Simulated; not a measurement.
Read the following structure.

```
Te As
1.0
    14.35730    0.00000    0.00000
     0.00000    4.01990    0.00000
    -0.88117    0.00000    9.85970
Te As
12 8
Cartesian
  7.3409 2.0099 2.8278
  13.3139 0.0000 7.0319
  10.8670 0.0000 3.3424
  9.7878 2.0099 6.5173
  12.5227 2.0099 0.3500
  8.1320 0.0000 9.5097
  0.1622 0.0000 2.8278
  6.1353 2.0099 7.0319
  3.6883 2.0099 3.3424
  2.6092 0.0000 6.5173
  5.3441 0.0000 0.3500
  0.9534 2.0099 9.5097
  9.9634 2.0099 1.3882
  10.6914 0.0000 8.4715
  8.4171 0.0000 4.3442
  12.2377 2.0099 5.5155
  2.7847 0.0000 1.3882
  3.5128 2.0099 8.4715
  1.2384 2.0099 4.3442
  5.0590 0.0000 5.5155
```

> What would a drawing of this structure show?

This is Te3As2. Symmetry: C2/m (No. 12), base-centred monoclinic lattice. With Z = 4, the cell contains 12 Te, 8 As. By contacts within bonding range, the coordination numbers are Te 3 and As 3 to 6 (mean 4.5).

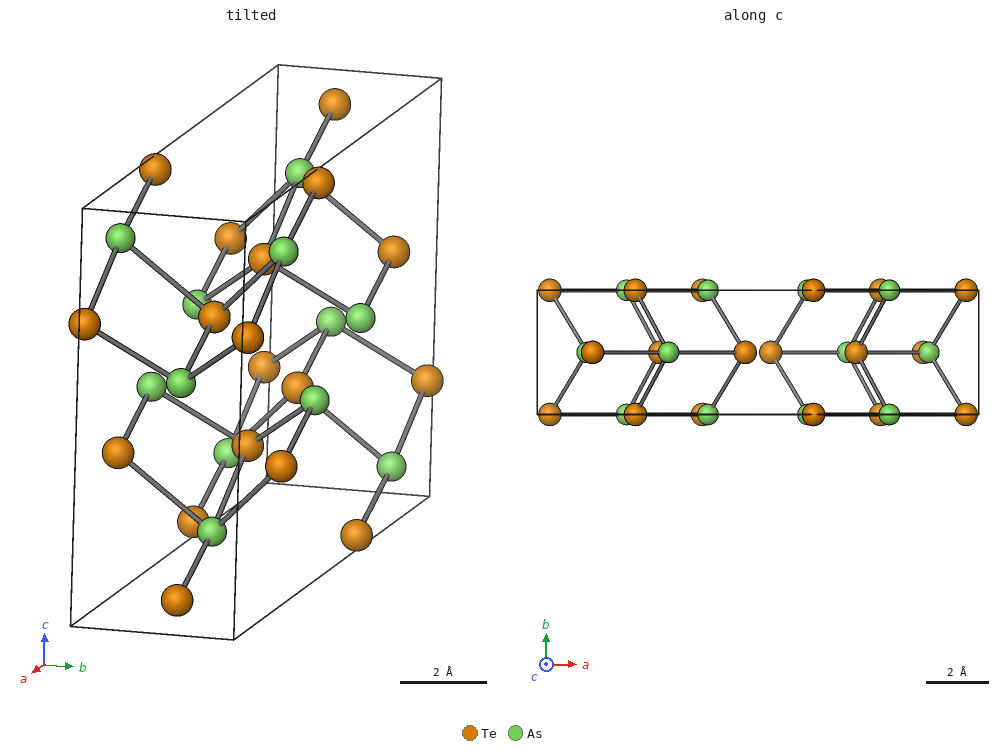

A ball-and-stick rendering, viewed slightly off an axis and along the c axis. The conventional unit cell is outlined; an atom on or near a face, edge or corner is repeated at each equivalent position. Colours: tellurium orange, arsenic green.

Starting structure: a structure as deposited in the Crystallography Open Database. Earlier steps of the study, as a rule a relaxation of our own, may have changed the cell and positions, so they can lie some per cent off the listed ones. It went into a calculation with the program.

The PBEsol single point behind this (10 atoms in its input) needed 37 s of wall time on 2 threads of AMD EPYC 9R45 (Zen 5), with a peak memory of 2.1 GiB. The command was `dft run input.yaml --threads 2 --pin off --max-ram 5120MiB --backend cpu --events-out ev --progress --plain --runs-dir out`. The host was shared, so the time is rough. The program was a development build.
